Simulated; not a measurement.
# Field-gradient calculation, with input and output: Y₂Ti₂O₇ (part 2 of 2)

Y₂Ti₂O₇ (Fd-3m, 22 atoms in the cell); DFT, PBE, plane waves, PAW, no spin polarisation; cutoff 420 eV, 4×4×4 k-mesh, Fermi–Dirac smearing of 0.02 eV. The structure derives from an entry of the Crystallography Open Database. Some settings of this run were made unusual or wrong on purpose.

Geometry of the input (Å; fractional positions):
```
0.0000  5.0493  5.0493
5.0493  0.0000  5.0493
5.0493  5.0493  0.0000
Y  0.1250  0.1250  0.1250
Y  0.6250  0.1250  0.1250
Y  0.1250  0.1250  0.6250
Y  0.1250  0.6250  0.1250
Ti 0.6250  0.6250  0.6250
Ti 0.1250  0.6250  0.6250
Ti 0.6250  0.6250  0.1250
Ti 0.6250  0.1250  0.6250
O  0.5497  0.9503  0.9503
O  0.7003  0.2997  0.7003
O  0.9503  0.5497  0.5497
O  0.2997  0.7003  0.2997
O  0.9503  0.5497  0.9503
O  0.7003  0.7003  0.2997
O  0.5497  0.9503  0.5497
O  0.2997  0.2997  0.7003
O  0.7003  0.2997  0.2997
O  0.9503  0.9503  0.5497
O  0.2997  0.7003  0.7003
O  0.5497  0.5497  0.9503
O  0.0000  0.0000  0.0000
O  0.2500  0.2500  0.2500
```

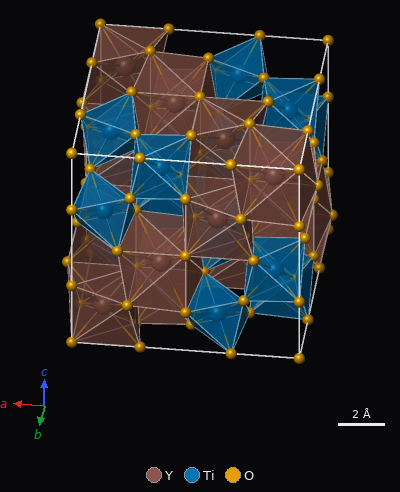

**Figure 1.** The input geometry (polyhedral view of the cell 4 times as large as that of the calculation, set on its symmetry axes, seen at an oblique angle; polyhedra are completed across the faces of the cell).

Output, continued:
```
--- PAW observables at the nuclei: V_zz in 10²¹ V/m², potentials from the cell's mean, atoms counted from 1 ---
  atom   1  Y  V_zz =   -13.317238   η = 0.0000   by run symmetry: allowed
            electrostatic potential = -5716.763814 V   contact ρ = 443887.541064 e/Å³
  atom   2  Y  V_zz =   -13.317238   η = 0.0000   by run symmetry: allowed
            electrostatic potential = -5716.763814 V   contact ρ = 443887.541064 e/Å³
  atom   3  Y  V_zz =   -13.317238   η = 0.0000   by run symmetry: allowed
            electrostatic potential = -5716.763814 V   contact ρ = 443887.541064 e/Å³
  atom   4  Y  V_zz =   -13.317238   η = 0.0000   by run symmetry: allowed
            electrostatic potential = -5716.763814 V   contact ρ = 443887.541064 e/Å³
  atom   5  Ti V_zz =    +3.963257   η = 0.0000   by run symmetry: allowed   C_q = +23.6703 MHz
            electrostatic potential = -2530.364457 V   contact ρ = 56788.263820 e/Å³
  atom   6  Ti V_zz =    +3.963257   η = 0.0000   by run symmetry: allowed   C_q = +23.6703 MHz
            electrostatic potential = -2530.364457 V   contact ρ = 56788.263820 e/Å³
  atom   7  Ti V_zz =    +3.963257   η = 0.0000   by run symmetry: allowed   C_q = +23.6703 MHz
            electrostatic potential = -2530.364457 V   contact ρ = 56788.263820 e/Å³
  atom   8  Ti V_zz =    +3.963257   η = 0.0000   by run symmetry: allowed   C_q = +23.6703 MHz
            electrostatic potential = -2530.364457 V   contact ρ = 56788.263820 e/Å³
  atom   9  O  V_zz =    +0.856603   η = 0.4716   by run symmetry: allowed   C_q = -0.5298 MHz
            electrostatic potential = -627.303843 V   contact ρ = 2155.614726 e/Å³
  atom  10  O  V_zz =    +0.856603   η = 0.4716   by run symmetry: allowed   C_q = -0.5298 MHz
            electrostatic potential = -627.303843 V   contact ρ = 2155.614726 e/Å³
  atom  11  O  V_zz =    +0.856603   η = 0.4716   by run symmetry: allowed   C_q = -0.5298 MHz
            electrostatic potential = -627.303843 V   contact ρ = 2155.614726 e/Å³
  atom  12  O  V_zz =    +0.856603   η = 0.4716   by run symmetry: allowed   C_q = -0.5298 MHz
            electrostatic potential = -627.303843 V   contact ρ = 2155.614726 e/Å³
  atom  13  O  V_zz =    +0.856603   η = 0.4716   by run symmetry: allowed   C_q = -0.5298 MHz
            electrostatic potential = -627.303843 V   contact ρ = 2155.614726 e/Å³
  atom  14  O  V_zz =    +0.856603   η = 0.4716   by run symmetry: allowed   C_q = -0.5298 MHz
            electrostatic potential = -627.303843 V   contact ρ = 2155.614726 e/Å³
  atom  15  O  V_zz =    +0.856603   η = 0.4716   by run symmetry: allowed   C_q = -0.5298 MHz
            electrostatic potential = -627.303843 V   contact ρ = 2155.614726 e/Å³
  atom  16  O  V_zz =    +0.856603   η = 0.4716   by run symmetry: allowed   C_q = -0.5298 MHz
            electrostatic potential = -627.303843 V   contact ρ = 2155.614726 e/Å³
  atom  17  O  V_zz =    +0.856603   η = 0.4716   by run symmetry: allowed   C_q = -0.5298 MHz
            electrostatic potential = -627.303843 V   contact ρ = 2155.614726 e/Å³
  atom  18  O  V_zz =    +0.856603   η = 0.4716   by run symmetry: allowed   C_q = -0.5298 MHz
            electrostatic potential = -627.303843 V   contact ρ = 2155.614726 e/Å³
  atom  19  O  V_zz =    +0.856603   η = 0.4716   by run symmetry: allowed   C_q = -0.5298 MHz
            electrostatic potential = -627.303843 V   contact ρ = 2155.614726 e/Å³
  atom  20  O  V_zz =    +0.856603   η = 0.4716   by run symmetry: allowed   C_q = -0.5298 MHz
            electrostatic potential = -627.303843 V   contact ρ = 2155.614726 e/Å³
  atom  21  O  V_zz =    -0.000000   η = 0.0000   by run symmetry: forbidden   C_q = +0.0000 MHz
            electrostatic potential = -626.850198 V   contact ρ = 2154.851258 e/Å³
  atom  22  O  V_zz =    -0.000000   η = 0.0000   by run symmetry: forbidden   C_q = +0.0000 MHz
            electrostatic potential = -626.850198 V   contact ρ = 2154.851258 e/Å³
--- Band table (eV; the first three rows and the last of 8) ---
  k-point 0: bands = ["-46.4034", "-46.3944", "-46.3944", "-46.3944", "-30.8951", "-30.8293", "-30.8293", "-30.8293", "-22.8585", "-22.8395", "-22.8395", "-22.8395", "-22.8322", "-22.8322", "-22.7348", "-22.7348", "-22.7348", "-22.7111", "-22.7111", "-22.7111", "-12.5577", "-11.2184", "-11.2184", "-11.2184", "-11.1367", "-11.1367", "-10.8312", "-10.8312", "-10.8312", "-10.7813", "-10.7813", "-10.7813", "-7.6908", "-7.4929", "-6.8270", "-6.8270", "-6.8270", "-6.4457", "-6.4457", "-5.8583", "-5.8583", "-5.8378", "-5.8378", "-5.8378", "-5.8006", "-5.1862", "4.9439", "4.9439", "4.9439", "5.3361", "5.3361", "5.3361", "5.6520", "5.9743", "5.9743", "5.9743", "6.0488", "6.0488", "6.0488", "7.0220", "7.0854", "7.0854", "7.2580", "7.2580", "7.2580", "7.3195", "7.3195", "7.3195", "8.0240", "8.0240", "8.0240", "8.3172", "8.3172", "8.3172", "8.3856", "8.3856", "8.3856", "8.4340", "8.4340", "8.4340", "8.7700", "8.7700", "8.9220", "8.9220", "8.9220", "9.6695", "9.6695", "9.6695", "12.7890", "12.7890", "12.9707", "12.9707", "12.9707", "13.1762", "13.2748", "13.2748", "13.2748", "13.9655", "13.9655", "13.9655", "14.3578", "14.3578", "14.8103", "14.8103", "14.8103", "15.7276", "15.7276", "15.7276", "15.8941", "15.8941"]
  k-point 1: bands = ["-46.4024", "-46.3953", "-46.3944", "-46.3944", "-30.8883", "-30.8362", "-30.8293", "-30.8293", "-22.8509", "-22.8361", "-22.8361", "-22.8271", "-22.8201", "-22.8201", "-22.7477", "-22.7477", "-22.7348", "-22.7314", "-22.7138", "-22.7138", "-12.4382", "-11.3089", "-11.1998", "-11.1998", "-11.1116", "-11.1116", "-11.0099", "-10.8636", "-10.8636", "-10.8113", "-10.8113", "-10.7815", "-7.4239", "-7.2649", "-6.8135", "-6.7104", "-6.7104", "-6.3853", "-6.3853", "-5.9723", "-5.9701", "-5.9701", "-5.8973", "-5.8973", "-5.8737", "-5.4067", "5.1810", "5.1849", "5.1849", "5.4507", "5.4507", "5.6107", "5.8124", "5.9483", "5.9483", "6.0054", "6.0484", "6.1230", "6.1230", "6.7002", "6.7002", "6.9659", "7.1424", "7.1424", "7.2045", "7.2276", "7.5321", "7.5321", "7.6303", "7.8182", "7.8182", "8.0111", "8.0111", "8.2200", "8.2607", "8.2607", "8.2629", "8.5813", "8.7299", "8.7299", "8.7709", "8.7709", "9.0844", "9.0851", "9.0851", "9.1549", "9.4723", "9.4723", "12.9466", "12.9466", "13.1499", "13.1499", "13.1567", "13.2061", "13.2959", "13.3875", "13.3875", "13.9740", "13.9740", "14.0555", "14.5539", "14.5539", "14.7068", "14.9258", "14.9258", "15.7639", "15.7639", "15.7836", "15.9482", "15.9482"]
  k-point 2: bands = ["-46.4012", "-46.3967", "-46.3944", "-46.3944", "-30.8789", "-30.8459", "-30.8294", "-30.8294", "-22.8482", "-22.8354", "-22.8354", "-22.7891", "-22.7869", "-22.7869", "-22.7804", "-22.7804", "-22.7726", "-22.7348", "-22.7152", "-22.7152", "-12.2650", "-11.5133", "-11.1947", "-11.1947", "-11.1114", "-11.0051", "-11.0051", "-10.9867", "-10.9867", "-10.8184", "-10.8184", "-10.7817", "-7.0996", "-6.9630", "-6.8447", "-6.5396", "-6.5396", "-6.2985", "-6.2985", "-6.1479", "-6.1479", "-6.1212", "-5.9726", "-5.9726", "-5.9438", "-5.7191", "5.4271", "5.4503", "5.4503", "5.6712", "5.6712", "5.9490", "5.9490", "5.9735", "6.0390", "6.0656", "6.1047", "6.1588", "6.1588", "6.5567", "6.5567", "6.7574", "6.7574", "6.7637", "7.1481", "7.1980", "7.3452", "7.4203", "7.4203", "7.8362", "7.8362", "7.8635", "8.0161", "8.0161", "8.0475", "8.0475", "8.1520", "8.4636", "8.5506", "8.5506", "8.9758", "8.9843", "8.9843", "9.2192", "9.2561", "9.2561", "9.3657", "9.3657", "12.9957", "12.9957", "13.1349", "13.3348", "13.3640", "13.3805", "13.3805", "13.4803", "13.4803", "14.0073", "14.0073", "14.1354", "14.6011", "14.7491", "14.7491", "15.2913", "15.2913", "15.5413", "15.5413", "15.7904", "15.7904", "15.9805"]
  k-point 7: bands = ["-46.3989", "-46.3989", "-46.3944", "-46.3944", "-30.8625", "-30.8625", "-30.8294", "-30.8294", "-22.8244", "-22.8244", "-22.8210", "-22.8210", "-22.7840", "-22.7840", "-22.7826", "-22.7826", "-22.7491", "-22.7491", "-22.7291", "-22.7291", "-11.9268", "-11.9268", "-11.1570", "-11.1570", "-11.0412", "-11.0412", "-11.0289", "-11.0289", "-10.8756", "-10.8756", "-10.8647", "-10.8647", "-6.7942", "-6.7942", "-6.5499", "-6.5499", "-6.3306", "-6.3306", "-6.2497", "-6.2497", "-6.1876", "-6.1876", "-6.0980", "-6.0980", "-6.0711", "-6.0711", "5.6503", "5.6503", "5.7475", "5.7475", "5.8237", "5.8237", "6.1026", "6.1026", "6.1655", "6.1655", "6.2355", "6.2355", "6.4877", "6.4877", "6.5626", "6.5626", "6.6801", "6.6801", "6.9018", "6.9018", "7.0505", "7.0505", "7.4881", "7.4881", "7.6514", "7.6514", "7.7992", "7.7992", "8.0611", "8.0611", "8.5609", "8.5609", "8.6407", "8.6407", "8.8600", "8.8600", "9.0187", "9.0187", "9.2014", "9.2014", "9.4768", "9.4768", "13.0608", "13.0608", "13.2894", "13.2894", "13.3437", "13.3437", "13.5598", "13.5598", "13.8772", "13.8772", "14.0810", "14.0810", "14.7125", "14.7125", "15.0548", "15.0548", "15.5546", "15.5546", "15.7706", "15.7706", "15.8820", "15.8820"]
--- Löwdin populations: 22 sites ---
  site symbol       q [e]
     0      Y      9.8173
     1      Y      9.8173
     2      Y      9.8173
     3      Y      9.8173
     4     Ti     10.6274
     5     Ti     10.6274
     6     Ti     10.6274
     7     Ti     10.6274
     8      O      6.6938
     9      O      6.6938
    10      O      6.6938
    11      O      6.6938
    12      O      6.6938
    13      O      6.6938
    14      O      6.6938
    15      O      6.6938
    16      O      6.6938
    17      O      6.6938
    18      O      6.6938
    19      O      6.6938
    20      O      6.6572
    21      O      6.6572
  spilling = 0.003299 (of n_electrons = 176.000000)
settings of this run that can trade accuracy for cost: basis.ecutrho_ratio < 4. Do not mix this run's numbers with those of runs without the same settings; the input reference describes each key
```

Outcome:

- outcome: converged
- space group (tolerance 0.01 Å): Fd-3m (227)
- electrons treated: 176
- free energy: −33382.0338 eV
- Fermi energy: 11.248 eV
- gap on the k-point mesh: 3.11 eV
- pressure: 9.58 GPa
- field gradient V_zz (10²¹ V/m²): Y −13.32, Y −13.32, Y −13.32, Y −13.32, Ti 3.96, Ti 3.96, Ti 3.96, Ti 3.96 (the first 8 of 22 sites)
- largest force (length of the vector): 0.492 eV/Å
- wall time: 15 s
- peak memory: 0.68 GiB

Diagnosis:

This input holds a deliberate fault: a density cutoff below the usual four times the waves' (`basis.ecutrho_ratio`). The density grid cannot represent the products of the waves. The program still converged; that alone doesn't make its numbers results for the intended system. The program warns: the cutoff is below the recommended one; the field gradients leave out spin–orbit coupling.

Hardware used: one thread of Intel Xeon 6975P-C (Granite Rapids). The host was shared, and the program was a development build.
